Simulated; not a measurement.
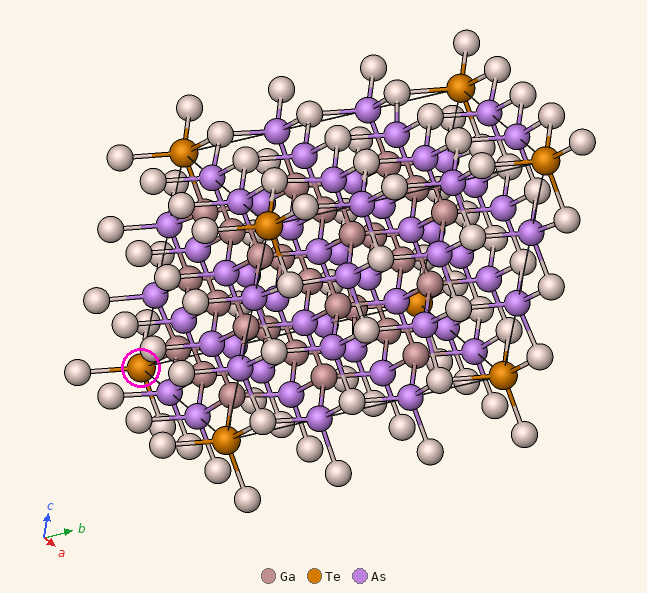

Ball-and-stick drawing of the structure, looking slightly off an axis. The lines enclose the simulation cell; boundary atoms appear with their images. The first bonded neighbours in the surrounding cells are also shown, in fainter colours.

The lattice constants are a = 11.887 Å, b = 11.887 Å, c = 11.887 Å, α = 60.00°, β = 60.00°, γ = 60.00°.

Connected in the drawing: As–Ga up to 3.04 Å, Ga–Te up to 3.32 Å (cut-off distances).

The composition is Ga27TeAs26.

Which atoms are bonded to As?

Four Ga in a tetrahedral arrangement at about 2.4 Å.

What element is marked by the ring, and how is it coordinated?

It is the only tellurium atom in the cell, bonded to four Ga in a tetrahedral arrangement at about 2.6 Å.

Describe the bonded network.

The bonds build a three-dimensional framework.

The cell started as a structure listed in the Materials Project, repeated into a supercell with a point defect put in. The atoms were relaxed in a fixed cell with DFT LDA, scalar-relativistic, plane waves, PAW.

Timing: the LDA relaxation behind this (54 atoms in its input) took 8 min on 8 threads of Intel Xeon at 2.5 GHz (Skylake/Cascade Lake), with a peak memory of 16 GiB. The host was shared, so the time is rough. The program was a development build.
